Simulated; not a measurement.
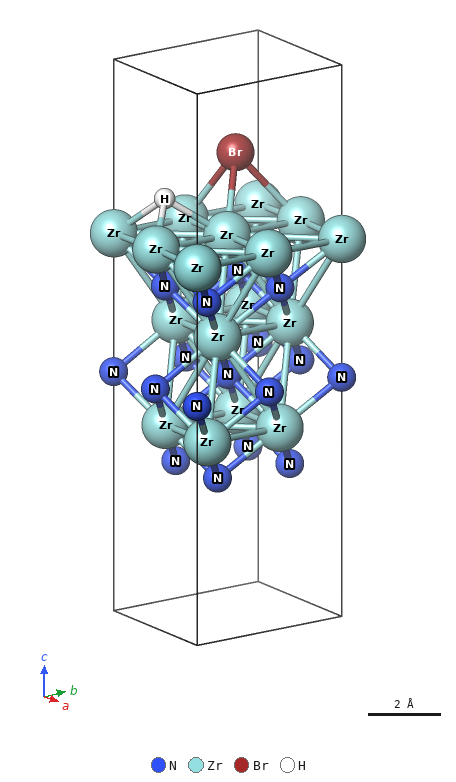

Figure 1. The structure as given in the input (ball-and-stick view of the cell of the calculation, with the vacuum cut short, seen slightly off an axis). An atom can appear more than once, as a periodic image.

# Single-point calculation of Zr$_{12}$HBrN$_{12}$ (part 1 of 2)

System: Zr$_{12}$HBrN$_{12}$ (slab, 26 atoms in the cell).
Method: DFT PBE+D3(BJ), scalar-relativistic, plane waves, PAW, no spin polarisation.

The structure derives from an entry of the Crystallography Open Database. It belongs to a series of runs on one base structure; here: the whole at its places in the relaxed adsorbed structure. Figures and captions count atoms from 1; the log counts them from 0 in places.

## The input
```yaml
crystal:
  lattice:
    - [6.4475937654, 0.0, 0.0]
    - [-3.2237968827, 5.5837799941, 0.0]
    - [0.0, 0.0, 26.1095478308]
  atoms:
    - { symbol: "N", position: [0.1666666667, 0.3333333334, 0.3064013231] }
    - { symbol: "N", position: [0.1666666667, 0.8333333334, 0.3064013231] }
    - { symbol: "N", position: [0.6666666667, 0.3333333334, 0.3064013231] }
    - { symbol: "N", position: [0.6666666667, 0.8333333333, 0.3064013231] }
    - { symbol: Zr, position: [0.3333333333, 0.1666666667, 0.3568085371] }
    - { symbol: Zr, position: [0.3333333333, 0.6666666667, 0.3568085371] }
    - { symbol: Zr, position: [0.8333333333, 0.1666666667, 0.3568085371] }
    - { symbol: Zr, position: [0.8333333333, 0.6666666667, 0.3568085371] }
    - { symbol: "N", position: [0.5, 0.5, 0.4072157512] }
    - { symbol: "N", position: [0.5, 0.0, 0.4072157512] }
    - { symbol: "N", position: [0.0, 0.5, 0.4072157512] }
    - { symbol: "N", position: [0.0, 0.0, 0.4072157512] }
    - { symbol: Zr, position: [0.6677955707, 0.3338977854, 0.4591064611] }
    - { symbol: Zr, position: [0.6670674397, 0.8335337198, 0.4592011193] }
    - { symbol: Zr, position: [0.1654798275, 0.3331998806, 0.459327687] }
    - { symbol: Zr, position: [0.1654798275, 0.8322799469, 0.459327687] }
    - { symbol: "N", position: [0.8336517226, 0.6690842524, 0.5086444331] }
    - { symbol: "N", position: [0.8336517226, 0.1645674702, 0.5086444331] }
    - { symbol: "N", position: [0.3336266643, 0.6668133321, 0.5093979983] }
    - { symbol: "N", position: [0.3319549442, 0.1659774721, 0.507352238] }
    - { symbol: Zr, position: [-0.006113192, 0.496943404, 0.5573769501] }
    - { symbol: Zr, position: [0.0021482148, 0.0010741074, 0.5572965365] }
    - { symbol: Zr, position: [0.5015957134, 0.4965616376, 0.5585288924] }
    - { symbol: Zr, position: [0.5015957134, 0.0050340758, 0.5585288924] }
    - { symbol: Br, position: [0.3183340069, 0.6591670034, 0.6363262349] }
    - { symbol: H, position: [1.3272646371, 1.1636323185, 0.6020858725] }
basis:
  ecutwfc: 420
kpoints:
  mp_grid: { grid: [4, 4, 1] }
hamiltonian:
  xc: pbe
  dispersion: d3bj
scf:
  occupations: { method: gaussian, width: 0.1 }
output:
  forces: true
  eigenvalues: true
  write_density: true
  volumetric_format: npy
efield:
  axis: 3
  dipole_correction: true
  ramp_width: 0.04
```

Hardware: 4 threads of Intel Xeon @ 2.50GHz (Skylake/Cascade Lake), 32 GiB of memory available, shared host.

Command:
```bash
dft run input.yaml --threads 4 --pin off --max-ram 10240MiB --backend cpu --events-out ev --progress --plain --runs-dir out
```

## The program's output
```
Engine: dft, x86_64-unknown-linux-gnu
Pseudopotentials: kind: paw
Pseudopotential: N, paw, valence charge 5, recommended cutoff 420 eV (normal), N.paw
Pseudopotential: Zr, paw, valence charge 12, recommended cutoff 420 eV (normal), Zr.paw
Pseudopotential: Br, paw, valence charge 7, recommended cutoff 420 eV (normal), Br.paw
Pseudopotential: H, paw, valence charge 1, recommended cutoff 420 eV (normal), H.paw
Functional definition: PBE
  parameter kappa = 0.804
  parameter beta = 0.06672455060314922
  exchange = pbe_x(kappa = kappa, mu = beta*pi^2/3)
  correlation = pbe_c(beta = beta)
Crystal: 26 atoms, lattice volume = 939.995 Å³
Basis set: ecut = 420 eV, 18399 PW (Γ), exchange–correlation on 90×90×360 points (8 copies of the dense FFT grid, shifted against one another)
Bands: 132, of which v1, the nominal top of the filled ones, is band 106 counted from 1 (105 counted from 0)
Symmetry: 2 space group operations
Space group: Cm (ITA 8), of the structure as read, at distance tolerance 9.8e-5 Å
k-points: 7 of 16 (time reversal used)
Non-local potential: N, projectors of the file, l = 0: 2, l = 1: 2, l = 2: 1
Non-local potential: Zr, projectors of the file, l = 0: 3, l = 1: 2, l = 2: 2, l = 3: 2
Non-local potential: Br, projectors of the file, l = 0: 2, l = 1: 2, l = 2: 2
Non-local potential: H, projectors of the file, l = 0: 2, l = 1: 1
PAW form: soft (Blöchl's): semilocal exchange-correlation on the pseudo side does not see the compensation charge
PAW one-centre angular grid: N, 110 points (default); XC on 64 Gauss nodes
PAW one-centre angular grid: Zr, 590 points (default); XC on 64 Gauss nodes
PAW one-centre angular grid: Br, 110 points (default); XC on 64 Gauss nodes
PAW one-centre angular grid: H, 110 points (default); XC on 64 Gauss nodes
Initial density: superposition of atomic densities (neutral atoms: chi_scale 0, normalization atom), corrected by the library's trained network
Initial wavefunctions: pseudopotential atomic-orbital guess
Functional: x = pbe(κ = 0.804, μ = 0.2195149727645171), c = pbe(β = 0.06672455060314922)
SCF iter   1: F=—  HF=-57648.178854 eV  |F-HF|=—  |Δ(HF+E_count)|=         —  Δρ=1.30e-2  dr2=2.31e1  ethr=1.77e-3  p=0.710 e·Å  D=1.37e-1 V/Å  ΔV_dip=-3.57 eV  dr2_dipole=9.05e0  V_vac-E_F(+/−)=4.34/7.91 eV  ⟨swp⟩=8.1  Hψ=4336  notcnv=0  defer=9
efield: sawtooth ramp at fractional position 0.9514 (placed from the atoms, in the widest stretch of the axis that holds none; the zero of the levels goes with the place), width 0.0400; the density the first Hamiltonian is built on has a dipole p = 0.710 e·Å; the dipole correction subtracts the counter field D = 1.37e-1 V/Å, which shifts the + side's vacuum level by -3.57 eV against the − side's; the planar-averaged density in the ramp window peaks in size at 1.5e-5 e/Å³
preconditioner: auto → LDOS  [metal: Δε(μ)=0.092 eV  Ē_g=8.089 eV  σ=0.100 eV  W_gap=0.41  n_scr=148 (ndim 8)  ℏωp=13.0 eV  f_vac=0.592  D(μ)=8.84/eV (n_scr^D=40)  β→1.0]
SCF iter   2: F=—  HF=-57653.440392 eV  |F-HF|=—  |Δ(HF+E_count)|=    5.26e0  Δρ=6.02e-2  dr2=5.11e2  ethr=1.77e-3  p=1.102 e·Å  D=2.12e-1 V/Å  ΔV_dip=-5.54 eV  dr2_dipole=1.88e2  V_vac-E_F(+/−)=3.08/8.62 eV  ⟨swp⟩=3.1  Hψ=1598  notcnv=0  defer=125  recentre
SCF iter   3: F=—  HF=-57647.745963 eV  |F-HF|=—  |Δ(HF+E_count)|=    5.69e0  Δρ=9.30e-3  dr2=1.31e1  ethr=1.77e-3  p=0.754 e·Å  D=1.45e-1 V/Å  ΔV_dip=-3.79 eV  dr2_dipole=5.10e0  V_vac-E_F(+/−)=4.30/8.09 eV  ⟨swp⟩=2.0  Hψ=1459  notcnv=0  defer=15
SCF iter   4: F=—  HF=-57647.444666 eV  |F-HF|=—  |Δ(HF+E_count)|=   3.01e-1  Δρ=3.38e-3  dr2=8.02e-1  ethr=1.77e-3  p=0.813 e·Å  D=1.57e-1 V/Å  ΔV_dip=-4.09 eV  dr2_dipole=2.53e-1  V_vac-E_F(+/−)=4.13/8.22 eV  ⟨swp⟩=1.0  Hψ=1064  notcnv=0  defer=64
SCF iter   5: F=—  HF=-57647.424163 eV  |F-HF|=—  |Δ(HF+E_count)|=   2.05e-2  Δρ=2.86e-3  dr2=1.19e0  ethr=3.78e-4  p=0.850 e·Å  D=1.64e-1 V/Å  ΔV_dip=-4.27 eV  dr2_dipole=4.69e-1  V_vac-E_F(+/−)=3.98/8.25 eV  ⟨swp⟩=2.3  Hψ=1130  notcnv=0  defer=92
SCF iter   6: F=—  HF=-57647.411672 eV  |F-HF|=—  |Δ(HF+E_count)|=   1.25e-2  Δρ=1.04e-3  dr2=1.28e-1  ethr=3.78e-4  p=0.831 e·Å  D=1.60e-1 V/Å  ΔV_dip=-4.18 eV  dr2_dipole=3.33e-2  V_vac-E_F(+/−)=4.03/8.21 eV  ⟨swp⟩=1.7  Hψ=1131  notcnv=0  defer=109
SCF iter   7: F=—  HF=-57647.407755 eV  |F-HF|=—  |Δ(HF+E_count)|=   3.92e-3  Δρ=6.45e-4  dr2=4.42e-2  ethr=6.03e-5  p=0.833 e·Å  D=1.60e-1 V/Å  ΔV_dip=-4.19 eV  dr2_dipole=1.06e-2  V_vac-E_F(+/−)=4.02/8.21 eV  ⟨swp⟩=2.0  Hψ=995  notcnv=0  defer=109
SCF iter   8: F=—  HF=-57647.405910 eV  |F-HF|=—  |Δ(HF+E_count)|=   1.85e-3  Δρ=2.23e-4  dr2=7.57e-3  ethr=2.08e-5  p=0.836 e·Å  D=1.61e-1 V/Å  ΔV_dip=-4.20 eV  dr2_dipole=2.73e-3  V_vac-E_F(+/−)=4.01/8.22 eV  ⟨swp⟩=1.9  Hψ=1002  notcnv=0  defer=109
SCF iter   9: F=—  HF=-57647.405846 eV  |F-HF|=—  |Δ(HF+E_count)|=   6.40e-5  Δρ=7.30e-5  dr2=1.11e-4  ethr=3.57e-6  p=0.835 e·Å  D=1.61e-1 V/Å  ΔV_dip=-4.20 eV  dr2_dipole=1.15e-5  V_vac-E_F(+/−)=4.02/8.21 eV  ⟨swp⟩=1.9  Hψ=1043  notcnv=0  defer=109
SCF iter  10: F=—  HF=-57647.405861 eV  |F-HF|=—  |Δ(HF+E_count)|=   1.56e-5  Δρ=2.86e-5  dr2=1.92e-5  ethr=5.24e-8  p=0.835 e·Å  D=1.61e-1 V/Å  ΔV_dip=-4.20 eV  dr2_dipole=3.23e-6  V_vac-E_F(+/−)=4.02/8.21 eV  ⟨swp⟩=2.7  Hψ=1315  notcnv=0  defer=109
SCF iter  11: F=—  HF=-57647.405321 eV  |F-HF|=—  |Δ(HF+E_count)|=   5.41e-4  Δρ=1.62e-5  dr2=8.53e-6  ethr=9.07e-9  p=0.835 e·Å  D=1.61e-1 V/Å  ΔV_dip=-4.20 eV  dr2_dipole=9.58e-7  V_vac-E_F(+/−)=4.02/8.21 eV  ⟨swp⟩=2.0  Hψ=1246  notcnv=0  defer=107
SCF iter  12: F=—  HF=-57647.405321 eV  |F-HF|=—  |Δ(HF+E_count)|=   4.28e-7  Δρ=8.36e-6  dr2=1.63e-6  ethr=4.02e-9  p=0.835 e·Å  D=1.61e-1 V/Å  ΔV_dip=-4.20 eV  dr2_dipole=1.32e-7  V_vac-E_F(+/−)=4.02/8.21 eV  ⟨swp⟩=2.1  Hψ=1113  notcnv=0  defer=107
SCF iter  13: F=—  HF=-57647.405322 eV  |F-HF|=—  |Δ(HF+E_count)|=   3.65e-7  Δρ=4.07e-6  dr2=3.48e-7  ethr=7.71e-10  p=0.835 e·Å  D=1.61e-1 V/Å  ΔV_dip=-4.20 eV  dr2_dipole=1.39e-8  V_vac-E_F(+/−)=4.02/8.21 eV  ⟨swp⟩=2.1  Hψ=1147  notcnv=0  defer=107
SCF iter  14: F=-57647.405322 eV  HF=-57647.405322 eV  |F-HF|=8.98e-8  |Δ(HF+E_count)|=   1.97e-7  Δρ=1.72e-6  dr2=5.14e-8  ethr=4.72e-11  p=0.835 e·Å  D=1.61e-1 V/Å  ΔV_dip=-4.20 eV  dr2_dipole=1.79e-11  V_vac-E_F(+/−)=4.02/8.21 eV  ⟨swp⟩=22.9  Hψ=5018  notcnv=0
SCF 1 converged in 14 iterations: F = -57647.405322 eV  dr2 = 5.14e-8
  greatest PAW one-centre occupation: 0.996 electrons in one spin orbital (limit 2), on the Zr atom at site 20 (counted from 0), in its partial waves of l = 0
```

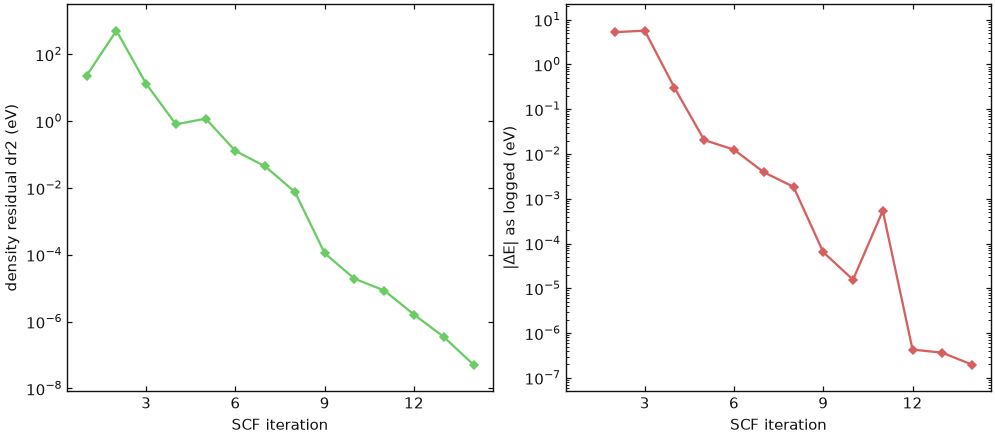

Figure 2. Convergence of the self-consistent field: density residual dr2 and size of the energy change against the SCF iteration. The residual comes down, with one marked jump up, by a factor of about 20, at step 2.

```
SCF converged after 14 iterations
Free energy (F): -57647.405322 eV
Harris-Foulkes:  -57647.405322 eV  (|F-HF|=8.98e-8)
Internal energy: -57647.309528 eV  (E = F + TS)
E sigma→0 (E₀):  -57647.357425 eV
Entropy (-TS):   -0.095794 eV (-3.684 meV/atom)
Fermi energy:    1.409552 eV
Dipole field:    D = 0.160788 V/Å  (p = 0.835249 e·Å, saw-weighted, corrected)
Work function:   Φ+ = 4.0158 eV   Φ− = 8.2139 eV
Levels:          The Fermi level and band energies are counted from a zero that moves with the ramp; work functions are not
--- Per-component energies (eV) ---
  E_band       = -3476.996197
  E_kinetic    = 5716.229584
  E_local      = -235476.430351  (includes V_loc(G=0)·N_el)
  E_nonlocal   = 1557.484139
  E_hartree    = 114618.010885
  E_xc         = -2946.993362
  E_vxc        = -3339.658885  (∫ρ·V_xc dr)
  E_paw        = -39209.984600  (= ΣΔE_a)
  E_vpaw       = -1189.581208  (= ΣTr[D̂ρ^β])
  E_aug_tail   = 0.000203  (compensation charges beyond the density's cutoff)
  E_efield     = 0.067149  (sawtooth field / dipole correction)
  E_vefield    = 18.937860  (∫n·V_field dr)
  E_ewald      = 98102.032553
  E_disp       = -7.725727  (pairwise vdW)
  E_smearing   = -0.095794  (= −TS)
  E_closure    = 0.000000  (closes the sum)
  Σ components = -57647.405322   (vs F -57647.405322, Δ=0.00e0)
--- Forces (eV/Å), atoms counted from 1 ---
  atom   1  N     -0.00545134    -0.00387468     4.61980470
  atom   2  N     -0.00608124    -0.00278366     4.61980470
  atom   3  N      0.00413211     0.00238567     4.64697234
  atom   4  N      0.00723613     0.00417778     4.61650983
  atom   5  Zr     0.02211586     0.01276860    -6.11245605
  atom   6  Zr     0.03068778     0.01771760    -6.11266739
  atom   7  Zr    -0.03104989    -0.02353870    -6.16542367
  atom   8  Zr    -0.03591005    -0.01512064    -6.16542367
  atom   9  N     -0.01760303    -0.01895250     1.53618662
  atom  10  N     -0.02521486    -0.00576842     1.53618662
  atom  11  N      0.03416077     0.01972273     1.46975248
  atom  12  N      0.02255926     0.01302459     1.53478808
  atom  13  Zr    -0.00891213    -0.00514542    -0.00236355
  atom  14  Zr     0.00989763     0.00571440    -0.00319126
  atom  15  Zr     0.00293617    -0.00539638    -0.00816913
  atom  16  Zr    -0.00320532     0.00524098    -0.00816913
  atom  17  N      0.00132500    -0.00413048     0.00139656
  atom  18  N     -0.00291460     0.00321272     0.00139656
  atom  19  N     -0.00034166    -0.00019726     0.01813030
  atom  20  N      0.00410075     0.00236757    -0.01550355
  atom  21  Zr    -0.00647378    -0.00373764    -0.01310213
  atom  22  Zr    -0.02771438    -0.01600091     0.00663961
  atom  23  Zr     0.01548878    -0.00180582    -0.00868268
  atom  24  Zr     0.00618050     0.01431658    -0.00868268
  atom  25  Br    -0.00171915    -0.00099255     0.02463991
  atom  26  H      0.01176788     0.00679419    -0.00838298
  max |Σ_I F_I| component: 9.56e-6 eV/Å
--- Band table (eV; the first three rows and the last of 7) ---
```

Timing: the PBE+D3(BJ) single point behind this (26 atoms in its input) took 29 s (wall time) on 4 threads of Intel Xeon Platinum 8259CL (Skylake/Cascade Lake). The machine was shared, so the time is rough. The program was a development build.
